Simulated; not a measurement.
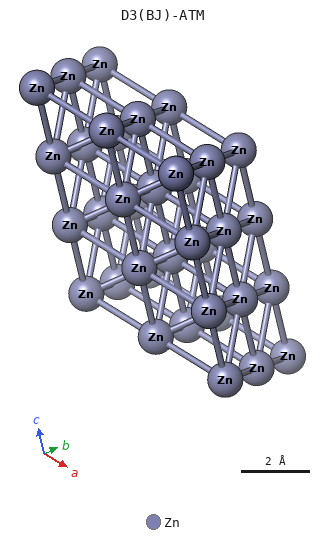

Crystalline Zn (set up in P-1), relaxed (cell and atoms) with several dispersion corrections. The picture shows the result with D3(BJ)-ATM. Style: ball-and-stick. Shown: the cell of the calculation, repeated 2 × 2 × 3 with one cell outlined, slightly off an axis.

Computed with an electronic-structure code: PBE, built-in PAW. Settings: plane-wave cutoff 420 eV; k-point mesh 11 × 12 × 12; occupations fermi-dirac; smearing width 0.05 eV; no spin polarisation; cell and atoms relaxed; force threshold 0.01 eV/Å.

```json
{"dispersion correction": "D4", "volume (Å³/atom)": "?", "a (Å)": "?", "b (Å)": "?", "c (Å)": "?"}
{"dispersion correction": "D3(BJ)-ATM", "volume (Å³/atom)": "14.845", "a (Å)": "2.834", "b (Å)": "2.635", "c (Å)": "2.637"}
{"dispersion correction": "none", "volume (Å³/atom)": "15.622", "a (Å)": "2.898", "b (Å)": "2.674", "c (Å)": "2.674"}
{"dispersion correction": "D3(BJ)", "volume (Å³/atom)": "14.684", "a (Å)": "2.820", "b (Å)": "2.627", "c (Å)": "2.629"}
```

Q: Estimate the missing row from the others, and compare with the calculation.

A: With D4 the volume falls between D3(BJ)-ATM (14.845) and none (15.622). The calculation gives 14.920 Å³/atom (a = 2.840 Å, b = 2.639 Å, c = 2.641 Å). In order of volume: D3(BJ) < D3(BJ)-ATM < D4 < none; the spread is 6.4 %.

Cost: 4 timed runs behind this took 83 s to 1.7 min of wall time each, on 2 threads of Arm Neoverse V1. Among them: PBE+D4 cell relaxation, 85 s; PBE+D3(BJ) cell relaxation, 88 s; PBE cell relaxation, 1.7 min. The times give a sense of scale, and aren't a controlled comparison. The hosts were shared, so the times are rough. The program was a development build.
